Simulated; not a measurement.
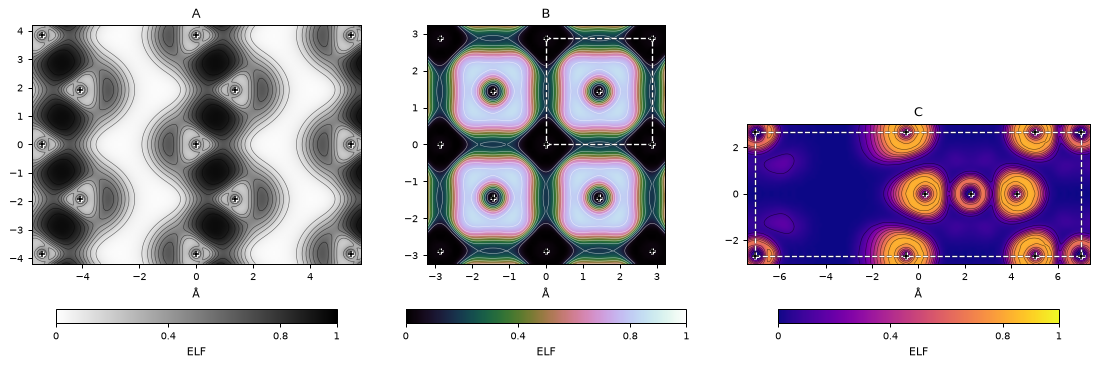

The electron localisation function of 3 systems, each on a plane through atoms (crosses mark nuclei in the plane).

Level of theory: DFT PBEsol, scalar-relativistic, plane waves, PAW.

System 1: AlN, the (001) plane of the conventional cell. Space group I4mm; a structure from a database of computed crystals, not necessarily the ambient phase; changed on purpose from its base cell (all Al atoms moved -0.050 Å, as atom 1 towards its neighbour atom 2 (N) at 2.035 A); not relaxed (largest force 0.3 eV/Å); computed pressure about −4 GPa in this cell.

```
Al N
1.0
     2.03452    2.03452    0.00000
     2.03452   -2.03452    0.00000
     0.00000    0.00000   -4.06904
Al N
2 2
Direct
  0.50000 0.50000 0.98771
  0.00000 0.00000 0.48771
  0.50000 0.50000 0.50000
  0.00000 0.00000 0.00000
```

System 2: Si, the (101) plane of the conventional cell. Space group Fd-3m; a cell that goes back to a database of computed crystals (as listed there, or changed since), not necessarily the ambient phase.

System 3: TiO2, the (110) plane of the conventional cell. Space group Pmma; not relaxed (largest force 1.5 eV/Å); computed pressure about −5 GPa in this cell; computed without spin polarisation.

```
Ti O
1.0
     0.00000   -3.77067    0.00000
     3.77067    0.00000    0.00000
     0.00000    0.00000   14.04634
Ti O
4 8
Direct
  0.25000 0.00000 0.75486
  0.75000 0.50000 0.41505
  0.25000 0.50000 0.58495
  0.75000 0.00000 0.24514
  0.75000 0.50000 0.55615
  0.25000 0.00000 0.21634
  0.25000 0.50000 0.72606
  0.75000 0.00000 0.38624
  0.25000 0.50000 0.44385
  0.75000 0.00000 0.78366
  0.75000 0.50000 0.27394
  0.25000 0.00000 0.61376
```

Q: Which map belongs to which system?

A: Panel A is system 2, Si: the plane holds Si. Si–Si (2.35 Å): the ELF peaks at about 0.95 between the atoms, as expected for localised, covalent bonding. Panel B is system 1, AlN: the plane holds Al and N. Al–N (2.04 Å): the ELF peaks at about 0.85 in the valence shell of N, 0.8 Å from its nucleus, and is about 0.80 at the midpoint. Panel C is system 3, TiO2: the plane holds Ti and O. Ti–O (1.98 Å): the ELF peaks at about 0.85 in the valence shell of O, 0.6 Å from its nucleus, and is about 0.25 at the midpoint: no shared electron pair shows on this line.

Wall times: PBEsol cell relaxation (2 atoms), 1 s on 8 threads; PBEsol single point (2 runs, 2 to 12 atoms), 2 to 16 s each on 1 to 2 threads. They ran on Intel Xeon Platinum 8259CL (Skylake/Cascade Lake). Launch command of the longest: `dft run input.yaml --threads 2 --pin off --max-ram 5120MiB --backend cpu --events-out ev --progress --plain --runs-dir out`. This isn't a like-for-like benchmark. The hosts were shared, so the times are rough. The program was a development build.
